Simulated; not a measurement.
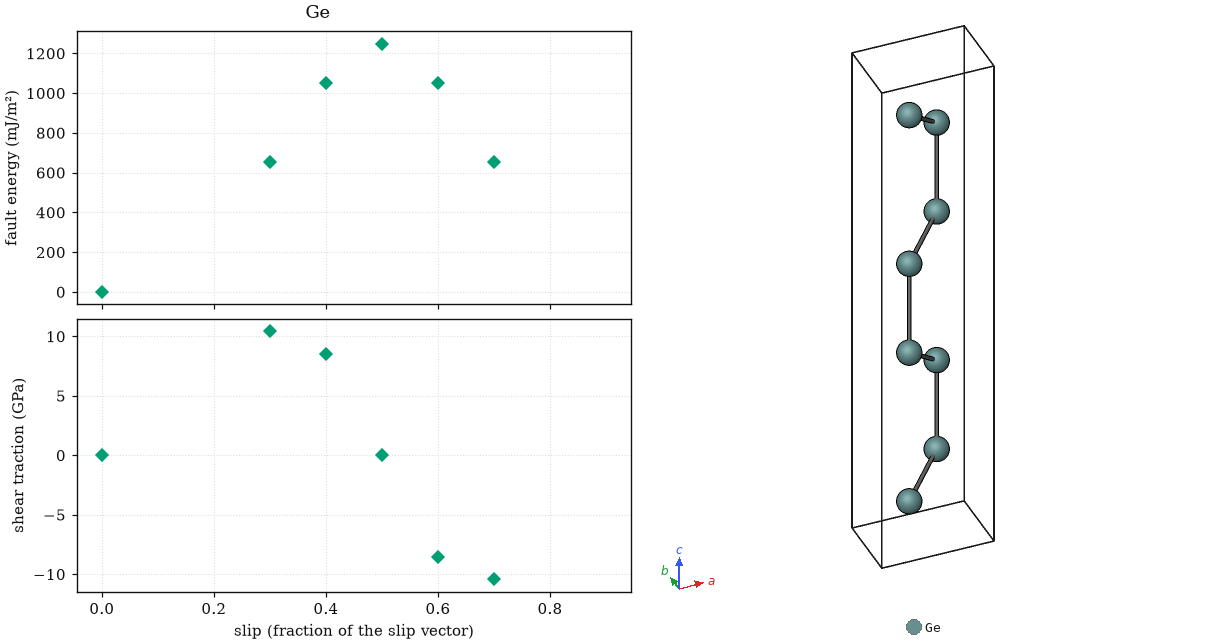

Plotted: fault energy and shear traction against slip for Ge, space group P6_3/mmc (No. 194). The cell is drawn beside the plot.

The given structure:
```yaml
crystal:
  lattice:
    - [-3.99697, 0.00000, 0.00000]
    - [-1.99848, -3.46148, 0.00000]
    - [0.00000, 0.00000, 13.19273]
  atoms:
    - { symbol: Ge, position: [0.66667, 0.66667, 0.65646] }
    - { symbol: Ge, position: [0.66667, 0.66667, 0.15646] }
    - { symbol: Ge, position: [0.33333, 0.33333, 0.90646] }
    - { symbol: Ge, position: [0.33333, 0.33333, 0.40646] }
    - { symbol: Ge, position: [0.66667, 0.66667, 0.84354] }
    - { symbol: Ge, position: [0.66667, 0.66667, 0.34354] }
    - { symbol: Ge, position: [0.33333, 0.33333, 0.09354] }
    - { symbol: Ge, position: [0.33333, 0.33333, 0.59354] }
```

Calculation: rigid slide of a crystal across a plane by tilting cell vector c, one fault a cell, unrelaxed, by plane-wave density functional theory with PAW datasets, free energies less that of the undisturbed cell; scalar-relativistic. Level: PBEsol, no spin polarisation.

```csv
setting,value
wave cutoff,420 eV
k mesh,13×13×4
occupations,Gaussian
smearing width,0.15 eV
k shift,"(0, 0, 0) (mesh steps)"
start,relaxed
height of the cut,0 (fraction of cell vector c)
slip vector,"(1, 0) (multiples of cell vectors a and b)"
```

The points at slip 0.6, 0.7, 0.8 and 0.9 follow from computed ones by symmetry.

The points at slip 0.1, 0.2, 0.8 and 0.9 are left out of the plot. What values does the calculation give there?

```
slip (fraction of the slip vector)  fault energy (mJ/m²)  shear traction (GPa)
                               0.1                  66.7                  3.44
                               0.2                 284.7                  7.51
                               0.8                 284.7                 -7.51
                               0.9                  66.7                 -3.44
```

Timing: 6 of the runs behind this (PBEsol single point; inputs of 8 atoms) needed 13 to 95 s of wall time each (median 60 s), on 2 threads of virtual AMD Turin (Zen 5). Launch command: `dft run input.yaml --threads 2 --pin off --max-ram 5120MiB --backend cpu --events-out ev --progress --plain --runs-dir out`. The hosts were shared, and the program was a development build.
